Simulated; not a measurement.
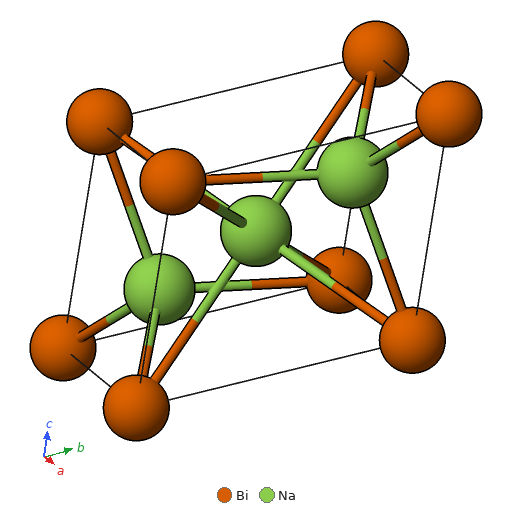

System: a slab cut from Na₃Bi (slab content Na₁₂Bi₄), space group Fm-3m (No. 225). The picture shows the bulk cell.

Starting cell:
```yaml
crystal:
  lattice:
    - [0.00000, 3.84610, 3.84610]
    - [3.84610, 0.00000, 3.84610]
    - [3.84610, 3.84610, 0.00000]
  atoms:
    - { symbol: Bi, position: [0.00000, 0.00000, 0.00000] }
    - { symbol: Na, position: [0.25000, 0.25000, 0.25000] }
    - { symbol: Na, position: [0.75000, 0.75000, 0.75000] }
    - { symbol: Na, position: [0.50000, 0.50000, 0.50000] }
```

Calculation: spacing and rumpling of the atomic planes of a slab cut from the relaxed bulk cell along the Miller plane (conventional indices), bottom to top, after all atoms relax, plane waves with PAW datasets, Γ-centred k mesh. Level: PBE, no spin polarisation.

- space group in which the indices count: 225
- Miller index h: 1
- Miller index k: 1
- Miller index l: 0
- top plane: Na3Bi
- bottom plane: Na3Bi
- planes: 4
- surface cell: (1, 1)
- slab thickness as cut: 8.16 Å
- vacuum: 15 Å
- surface area: 41.84 Å²
- surface a: 5.439 Å
- surface b: 7.692 Å
- surface angle: 90 °
- slab atoms: 16
- wave cutoff: 420 eV
- k mesh: 7×5×1
- occupations: Gaussian
- smearing width: 0.1 eV
- boundary: dipole corrected

Describe the result: the spacing change of each pair of planes. The cases: 1–2; 2–3; 3–4.

1–2 gives −0.074 Å, 3–4 −0.074 Å and 2–3 0.147 Å. The spacing to next, in Å, is 2.646 for 1–2, 2.866 for 2–3 and 2.646 for 3–4.

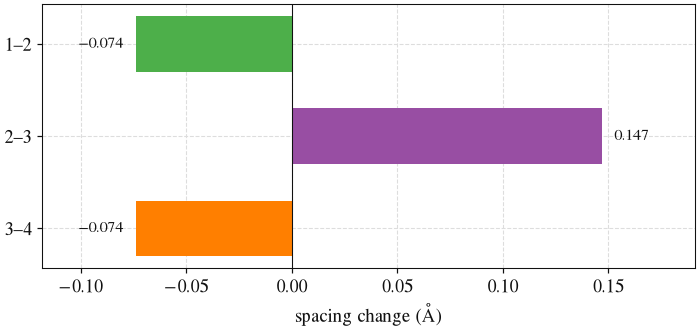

Limits of the calculation: coarse k mesh in the bulk run; k mesh lowers the symmetry in the bulk run; no spin-orbit coupling, which matters for these elements; the slab's middle relaxes too.

Wall times: PBE cell relaxation (4 atoms), 7 s; PBE single point (2 runs, 4 to 16 atoms), 6.1 to 26 s each; PBE relaxation (16 atoms), 3.9 min. They ran on 4 threads of Arm Neoverse V2. Launch command: `dft run input.yaml --threads 4 --pin off --max-ram 10240MiB --backend cpu --events-out ev --progress --plain --runs-dir out`. This isn't a like-for-like benchmark. The hosts were shared, and the program was a development build.
